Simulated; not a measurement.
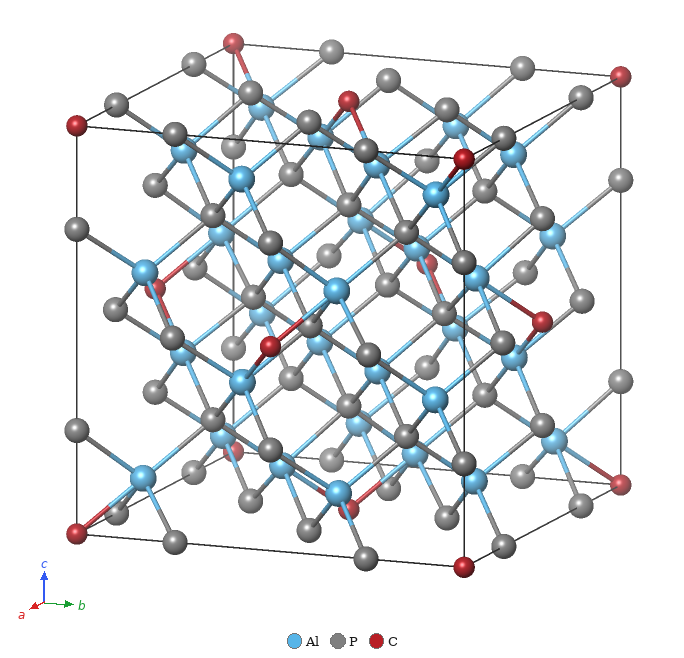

An orthographic ball-and-stick view of the structure, slightly off an axis. The conventional unit cell is outlined; an atom on or near a face, edge or corner is repeated at each equivalent position. Cell: a = 11.015 Å, b = 11.015 Å, c = 11.015 Å, α = 90.00°, β = 90.00°, γ = 90.00°.

Description:

- The structure is one of Al8P8C.
- Its lattice is face-centred cubic, its space group F-43m (No. 216).
- Content of the cell: 32 Al, 32 P, 4 C (Z = 4).
- P sits among four Al in a tetrahedral arrangement at about 2.4 Å. About every C there are four Al in a tetrahedral arrangement at about 2.3 Å. Al takes two kinds of site: 16e with four P in a tetrahedral arrangement at about 2.4 Å; 16e with four P and one C (about 2.4 Å to P, 2.3 Å to C).
- The bonds build a three-dimensional framework.

The model was built from a structure listed in the Materials Project, repeated into a supercell with a point defect put in. The atoms were relaxed in a fixed cell with DFT PBE, scalar-relativistic, plane waves, PAW.

Time and hardware: the PBE relaxation behind this (17 atoms in its input) took 4.9 s of wall time on 4 threads of Arm Neoverse V1, with a peak memory of 0.63 GiB. The host was shared, so the time is rough. The program was a development build.
